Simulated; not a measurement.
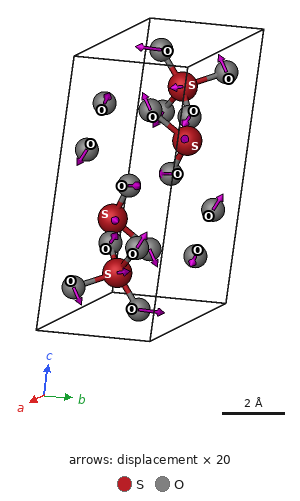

This is a relaxation of crystalline SO₃ (set up in P2_1/c). The starting structure is drawn; purple arrows show the displacements, 20 times their true length.

The picture is a ball-and-stick view of the cell of the calculation, seen slightly off an axis.

Method: DFT, PBE, plane-wave PAW, default files, scalar-relativistic. Settings: plane-wave cutoff 420 eV; k-point mesh 5 × 7 × 3; occupations fermi dirac; smearing width 0.01 eV; no spin polarisation; atoms relaxed in a fixed cell; force threshold 0.02 eV/Å; at most 60 steps.

**Which element moves most?**

Oxygen: up to 0.048 Å, against 0.024 Å for sulfur.

**What did the optimiser do to the structure, and how much energy did it gain?**

The energy falls by 9.7 meV per atom in 4 accepted moves (5 points after the start). Largest force component: 1.2 eV/Å at the start, 0.015 eV/Å at the end. 1 step only repeated the SCF at the same geometry. The largest moves, 0.048 Å, are those of O atoms. Largest moves by element: O 0.048 Å, S 0.024 Å. The lattice vectors keep their values. Among the contacts that change: O–S 1.627 → 1.650 Å, O–S 1.401 → 1.421 Å. The space group stays P2_1/c (No. 14).

Cost: the run behind this (16 atoms in its input) took 58 s of wall time on 4 threads of Arm Neoverse N1, with a peak memory of 0.82 GiB. Command: `dft run input.yaml --threads 4 --pin off --max-ram 8192MiB --backend cpu --events-out ev --progress --plain --runs-dir out`. The host was shared, so the time is rough. The program was a development build.
